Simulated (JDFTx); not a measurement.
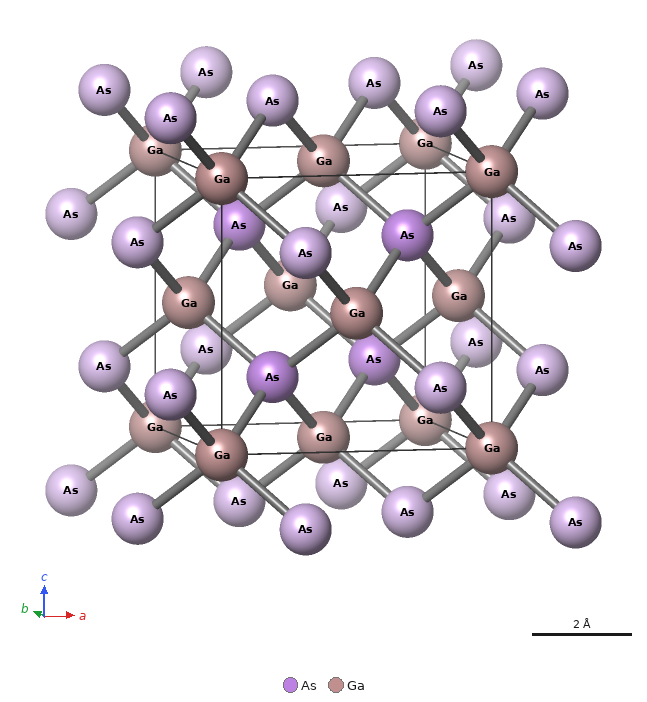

*The input geometry (ball-and-stick view of the cell 4 times as large as that of the calculation, set on its symmetry axes, seen slightly off an axis; neighbours outside the cell are drawn fainter).*

Near neighbours in the crystal (not all of them lie inside the picture): As has 4 Ga at 2.45 Å; Ga has 4 As at 2.45 Å.

# GaAs: geometry relaxation (part 1 of 2)

- system: GaAs (2 atoms in the cell)
- method: Kohn-Sham DFT of a periodic cell, PBE with D3(BJ), PseudoDojo-SR-PBE-0.5-standard, no spin polarisation (JDFTx 1.7.0 (patched build))

The structure derives from an entry of the Crystallography Open Database.

What the program printed
```
*************** JDFTx 1.7.0 (patched build) ***************

Input parsed successfully to the following command list (including defaults):
[... the input with its defaults ...]

---------- Setting up symmetries ----------

Found 48 point-group symmetries of the bravais lattice
Found 24 space-group symmetries with basis
Applied RMS atom displacement 3.23146e-16 bohrs to make symmetries exact.

---------- Initializing the Grid ----------
R =
[            0      5.34197      5.34197  ]
[      5.34197            0      5.34197  ]
[      5.34197      5.34197            0  ]
unit cell volume = 304.884
G =
[  -0.588096   0.588096   0.588096  ]
[   0.588096  -0.588096   0.588096  ]
[   0.588096   0.588096  -0.588096  ]
Minimum fftbox size, Smin = [  64  64  64  ]
Chosen fftbox size, S = [  64  64  64  ]

---------- Initializing tighter grid for wavefunction operations ----------
R =
[            0      5.34197      5.34197  ]
[      5.34197            0      5.34197  ]
[      5.34197      5.34197            0  ]
unit cell volume = 304.884
G =
[  -0.588096   0.588096   0.588096  ]
[   0.588096  -0.588096   0.588096  ]
[   0.588096   0.588096  -0.588096  ]
Minimum fftbox size, Smin = [  48  48  48  ]
Chosen fftbox size, S = [  48  48  48  ]

---------- Exchange Correlation functional ----------
Initalized PBE GGA exchange.
Initalized PBE GGA correlation.

---------- Setting up pseudopotentials ----------
Width of ionic core gaussian charges (only for fluid interactions / plotting) set to 0

Reading pseudopotential file 'pseudo/As.upf':
  'As' pseudopotential, 'PBE' functional
  Generated using ONCVPSP code by D. R. Hamann
  15 valence electrons, 3 orbitals, 6 projectors, 1001 radial grid points, with lMax = 2
    3D    l: 2   occupation: 10.0   eigenvalue: -1.493697
    4S    l: 0   occupation:  2.0   eigenvalue: -0.532653
    4P    l: 1   occupation:  3.0   eigenvalue: -0.190913
  Core radius for overlap checks: 1.74 bohrs.

Reading pseudopotential file 'pseudo/Ga.upf':
  'Ga' pseudopotential, 'PBE' functional
  Generated using ONCVPSP code by D. R. Hamann
  13 valence electrons, 3 orbitals, 6 projectors, 1001 radial grid points, with lMax = 2
    3D    l: 2   occupation: 10.0   eigenvalue: -0.703915
    4S    l: 0   occupation:  2.0   eigenvalue: -0.328859
    4P    l: 1   occupation:  1.0   eigenvalue: -0.094784
  Core radius for overlap checks: 1.84 bohrs.

Initialized 2 species with 2 total atoms.

Folded 1 k-points by 8x8x8 to 512 k-points.

---------- Setting up k-points, bands, fillings ----------
Adding inversion symmetry to k-mesh for non-inversion-symmetric unit cell.
Reduced to 29 k-points under symmetry.
Computing the number of bands and number of electrons
Calculating initial fillings.
nElectrons:  28.000000   nBands: 21   nStates: 29

----- Setting up reduced wavefunction bases (one per k-point) -----
average nbasis = 3964.697 , ideal nbasis = 3963.719

Initializing DFT-D3(BJ) calculator:
	Parameters set for gga-PBE functional
	s6:  1.000  s8:  0.787
	a1:  0.429  a2:  4.441
	Per-atom parameters loaded for:
	As:  sqrtQ[a0]:  5.067  Rcov[a0]:  2.173  CN: [ 0.00 0.99 1.98 2.97 ]
	Ga:  sqrtQ[a0]:  6.121  Rcov[a0]:  2.116  CN: [ 0.00 0.96 1.93 2.92 ]

---------- Setting up ewald sum ----------
Optimum gaussian width for ewald sums = 2.426231 bohr.
Real space sum over 1331 unit cells with max indices [  5  5  5  ]
Reciprocal space sum over 2197 terms with max indices [  6  6  6  ]

Computing DFT-D3 correction:
# coordination-number As 4.255
# coordination-number Ga 4.177
# diagonal-C6 As 224.29
# diagonal-C6 Ga 172.32
EvdW_6 =   -0.013221
EvdW_8 =   -0.010660

---------- Allocating electronic variables ----------
Initializing wave functions:  linear combination of atomic orbitals
Note: number of bands (21) exceeds available atomic orbitals (18)
As pseudo-atom occupations:   s ( 2 )  p ( 3 )  d ( 10 )
Ga pseudo-atom occupations:   s ( 2 )  p ( 1 )  d ( 10 )
	FillingsUpdate:  mu: +0.343993575  nElectrons: 28.000000
LCAOMinimize: Iter:   0  F: -163.0656957064785502  |grad|_K:  1.237e-03  alpha:  1.000e+00
	FillingsUpdate:  mu: +0.337108195  nElectrons: 28.000000
LCAOMinimize: Iter:   1  F: -163.0707144398515993  |grad|_K:  3.309e-05  alpha:  5.037e-01  linmin: -8.965e-02  cgtest:  3.199e-01
LCAOMinimize: Encountered beta<0, resetting CG.
	FillingsUpdate:  mu: +0.337205139  nElectrons: 28.000000
LCAOMinimize: Iter:   2  F: -163.0707204991499566  |grad|_K:  6.650e-06  alpha:  8.632e-01  linmin: -2.155e-03  cgtest:  3.200e-02
	FillingsUpdate:  mu: +0.337248899  nElectrons: 28.000000
LCAOMinimize: Iter:   3  F: -163.0707206589804912  |grad|_K:  1.016e-06  alpha:  5.625e-01  linmin:  1.334e-05  cgtest: -3.607e-02
	FillingsUpdate:  mu: +0.337244670  nElectrons: 28.000000
LCAOMinimize: Iter:   4  F: -163.0707206650411081  |grad|_K:  2.679e-08  alpha:  9.193e-01  linmin:  4.680e-03  cgtest: -2.379e-02
LCAOMinimize: Converged (|Delta F|<1.000000e-06 for 2 iters).

--------- Lattice Minimization ---------

Computing DFT-D3 correction:
# coordination-number As 4.255
# coordination-number Ga 4.177
# diagonal-C6 As 224.29
# diagonal-C6 Ga 172.32
EvdW_6 =   -0.013221
EvdW_8 =   -0.010660

-------- Electronic minimization -----------
Will mix electronic density at each iteration.
	FillingsUpdate:  mu: +0.337244670  nElectrons: 28.000000
	FillingsUpdate:  mu: +0.326858219  nElectrons: 28.000000
SCF: Cycle:  0   F: -163.110593101934256   dF: -3.987e-02   |Residual|: 4.456e-02   |deigs|: 1.675e-01
	FillingsUpdate:  mu: +0.328956076  nElectrons: 28.000000
SCF: Cycle:  1   F: -163.111539996181079   dF: -9.469e-04   |Residual|: 2.501e-02   |deigs|: 6.881e-03
	FillingsUpdate:  mu: +0.332816163  nElectrons: 28.000000
SCF: Cycle:  2   F: -163.111695323169215   dF: -1.553e-04   |Residual|: 3.912e-03   |deigs|: 4.518e-03
	FillingsUpdate:  mu: +0.333429552  nElectrons: 28.000000
SCF: Cycle:  3   F: -163.111706573790968   dF: -1.125e-05   |Residual|: 1.637e-03   |deigs|: 1.284e-03
	FillingsUpdate:  mu: +0.333927602  nElectrons: 28.000000
SCF: Cycle:  4   F: -163.111708823704078   dF: -2.250e-06   |Residual|: 6.346e-04   |deigs|: 6.320e-04
	FillingsUpdate:  mu: +0.333905698  nElectrons: 28.000000
SCF: Cycle:  5   F: -163.111709181913312   dF: -3.582e-07   |Residual|: 1.959e-04   |deigs|: 1.571e-04
	FillingsUpdate:  mu: +0.333957205  nElectrons: 28.000000
SCF: Cycle:  6   F: -163.111709275351615   dF: -9.344e-08   |Residual|: 4.801e-05   |deigs|: 1.083e-04
	FillingsUpdate:  mu: +0.333955009  nElectrons: 28.000000
SCF: Cycle:  7   F: -163.111709299737953   dF: -2.439e-08   |Residual|: 2.226e-05   |deigs|: 7.695e-05
	FillingsUpdate:  mu: +0.333958601  nElectrons: 28.000000
SCF: Cycle:  8   F: -163.111709308158368   dF: -8.420e-09   |Residual|: 8.159e-06   |deigs|: 6.407e-05
	FillingsUpdate:  mu: +0.333958378  nElectrons: 28.000000
SCF: Cycle:  9   F: -163.111709310589816   dF: -2.431e-09   |Residual|: 6.564e-06   |deigs|: 4.520e-05
	FillingsUpdate:  mu: +0.333958274  nElectrons: 28.000000
SCF: Cycle: 10   F: -163.111709311845630   dF: -1.256e-09   |Residual|: 1.573e-06   |deigs|: 3.930e-05
	FillingsUpdate:  mu: +0.333958383  nElectrons: 28.000000
SCF: Cycle: 11   F: -163.111709312151703   dF: -3.061e-10   |Residual|: 2.988e-07   |deigs|: 2.920e-05
	FillingsUpdate:  mu: +0.333958374  nElectrons: 28.000000
SCF: Cycle: 12   F: -163.111709312314844   dF: -1.631e-10   |Residual|: 4.072e-07   |deigs|: 5.735e-05
SCF: Converged (|Delta E|<1.000000e-09 for 2 iters).

Setting wave functions to eigenvectors of Hamiltonian

Computing DFT-D3 correction:
# coordination-number As 4.255
# coordination-number Ga 4.177
# diagonal-C6 As 224.29
# diagonal-C6 Ga 172.32
EvdW_6 =   -0.013221
EvdW_8 =   -0.010660
# Lattice vectors:
R =
[            0      5.34197      5.34197  ]
[      5.34197            0      5.34197  ]
[      5.34197      5.34197            0  ]
unit cell volume = 304.884

# Strain tensor in Cartesian coordinates:
[            0            0            0  ]
[            0            0            0  ]
[            0            0            0  ]

# Stress tensor in Cartesian coordinates [Eh/a0^3]:
[ -3.06876e-05            0            0  ]
[            0 -3.06876e-05            0  ]
[            0            0 -3.06876e-05  ]

# Ionic positions in cartesian coordinates:
ion As   8.012958443100000   8.012958443100000   8.012958443100000 1
ion Ga  -0.000000000000000   0.000000000000000   0.000000000000000 1

# Forces in Cartesian coordinates:
force As   0.000000000000000   0.000000000000000  -0.000000000000000 1
force Ga  -0.000000000000000  -0.000000000000000   0.000000000000000 1

# Energy components:
   Eewald =      -99.1764168889743303
       EH =       57.3607090171425966
     Eloc =     -144.4588014184098199
      Enl =      -90.4703352033655079
     EvdW =       -0.0238812755611609
      Exc =      -44.7207960061237770
 Exc_core =       19.4766451897072557
       KE =      138.9011681986602582
-------------------------------------
     Etot =     -163.1117083869245050
       TS =        0.0000009253903447
-------------------------------------
        F =     -163.1117093123148436

LatticeMinimize: Iter:   0  F: -163.111709312314844  |grad|_K:  2.408e-03

#--- Lowdin population analysis ---
# oxidation-state As -0.020
# oxidation-state Ga +0.059

Computing DFT-D3 correction:
# coordination-number As 4.254
# coordination-number Ga 4.176
# diagonal-C6 As 224.29
# diagonal-C6 Ga 172.32
EvdW_6 =   -0.013213
EvdW_8 =   -0.010653

-------- Electronic minimization -----------
Will mix electronic density at each iteration.
	FillingsUpdate:  mu: +0.333958374  nElectrons: 28.000000
	FillingsUpdate:  mu: +0.333533047  nElectrons: 28.000000
SCF: Cycle:  0   F: -163.111714954953356   dF: -5.354e-07   |Residual|: 7.125e-05   |deigs|: 2.075e-05
	FillingsUpdate:  mu: +0.333540653  nElectrons: 28.000000
SCF: Cycle:  1   F: -163.111714963912050   dF: -8.959e-09   |Residual|: 3.223e-05   |deigs|: 2.183e-05
	FillingsUpdate:  mu: +0.333547631  nElectrons: 28.000000
SCF: Cycle:  2   F: -163.111714965778475   dF: -1.866e-09   |Residual|: 1.463e-05   |deigs|: 1.811e-05
	FillingsUpdate:  mu: +0.333547645  nElectrons: 28.000000
SCF: Cycle:  3   F: -163.111714965999226   dF: -2.208e-10   |Residual|: 9.257e-06   |deigs|: 7.409e-06
	FillingsUpdate:  mu: +0.333549447  nElectrons: 28.000000
SCF: Cycle:  4   F: -163.111714966083611   dF: -8.438e-11   |Residual|: 4.623e-06   |deigs|: 2.056e-05
SCF: Converged (|Delta E|<1.000000e-09 for 2 iters).

Setting wave functions to eigenvectors of Hamiltonian

Computing DFT-D3 correction:
# coordination-number As 4.254
# coordination-number Ga 4.176
# diagonal-C6 As 224.29
# diagonal-C6 Ga 172.32
EvdW_6 =   -0.013213
EvdW_8 =   -0.010653
LatticeMinimize: 	Wolfe criterion not satisfied: alpha: 1  (E-E0)/|gdotd0|: -0.975241  gdotd/gdotd0: 0.950376 (taking cubic step)

Computing DFT-D3 correction:
# coordination-number As 4.252
# coordination-number Ga 4.174
# diagonal-C6 As 224.29
# diagonal-C6 Ga 172.32
EvdW_6 =   -0.013195
EvdW_8 =   -0.010638

-------- Electronic minimization -----------
Will mix electronic density at each iteration.
	FillingsUpdate:  mu: +0.333549447  nElectrons: 28.000000
	FillingsUpdate:  mu: +0.332699644  nElectrons: 28.000000
SCF: Cycle:  0   F: -163.111725382709238   dF: -2.143e-06   |Residual|: 1.458e-04   |deigs|: 1.160e-05
	FillingsUpdate:  mu: +0.332715711  nElectrons: 28.000000
SCF: Cycle:  1   F: -163.111725411074389   dF: -2.837e-08   |Residual|: 6.127e-05   |deigs|: 4.038e-05
	FillingsUpdate:  mu: +0.332728772  nElectrons: 28.000000
SCF: Cycle:  2   F: -163.111725417927573   dF: -6.853e-09   |Residual|: 2.943e-05   |deigs|: 3.013e-05
	FillingsUpdate:  mu: +0.332728829  nElectrons: 28.000000
SCF: Cycle:  3   F: -163.111725418637207   dF: -7.096e-10   |Residual|: 2.903e-05   |deigs|: 3.365e-06
	FillingsUpdate:  mu: +0.332728576  nElectrons: 28.000000
SCF: Cycle:  4   F: -163.111725418746886   dF: -1.097e-10   |Residual|: 3.539e-05   |deigs|: 3.443e-06
SCF: Converged (|Delta E|<1.000000e-09 for 2 iters).

Setting wave functions to eigenvectors of Hamiltonian

Computing DFT-D3 correction:
# coordination-number As 4.252
# coordination-number Ga 4.174
# diagonal-C6 As 224.29
# diagonal-C6 Ga 172.32
EvdW_6 =   -0.013195
EvdW_8 =   -0.010638
# Lattice vectors:
R =
[            0      5.34528      5.34528  ]
[      5.34528            0      5.34528  ]
[      5.34528      5.34528            0  ]
unit cell volume = 305.451

# Strain tensor in Cartesian coordinates:
[   0.00061971            0            0  ]
[            0   0.00061971            0  ]
[            0            0   0.00061971  ]

# Stress tensor in Cartesian coordinates [Eh/a0^3]:
[ -2.57518e-05            0            0  ]
[            0 -2.57518e-05            0  ]
[            0            0 -2.57518e-05  ]

# Ionic positions in cartesian coordinates:
ion As   8.017924152986600   8.017924152986600   8.017924152986600 1
ion Ga  -0.000000000000000   0.000000000000000   0.000000000000000 1

# Forces in Cartesian coordinates:
force As  -0.000000000000000   0.000000000000000   0.000000000000000 1
force Ga   0.000000000000000  -0.000000000000000   0.000000000000000 1

# Energy components:
   Eewald =      -99.1149943431299505
       EH =       57.3985487295733989
     Eloc =     -144.5569026775744135
      Enl =      -90.4716964948664639
     EvdW =       -0.0238335846500994
      Exc =      -44.7198729044059675
 Exc_core =       19.4766451359514363
       KE =      138.9003817607073472
-------------------------------------
     Etot =     -163.1117243783947117
       TS =        0.0000010403521762
-------------------------------------
        F =     -163.1117254187468859

LatticeMinimize: Iter:   1  F: -163.111725418746886  |grad|_K:  2.024e-03  alpha:  3.000e+00  linmin: -1.000e+00

#--- Lowdin population analysis ---
# oxidation-state As -0.020
# oxidation-state Ga +0.059

Computing DFT-D3 correction:
# coordination-number As 4.234
# coordination-number Ga 4.159
# diagonal-C6 As 224.29
# diagonal-C6 Ga 172.32
EvdW_6 =   -0.013062
EvdW_8 =   -0.010527
```

Command: `jdftx -c 1 -i GaAs.in -o GaAs.out`.
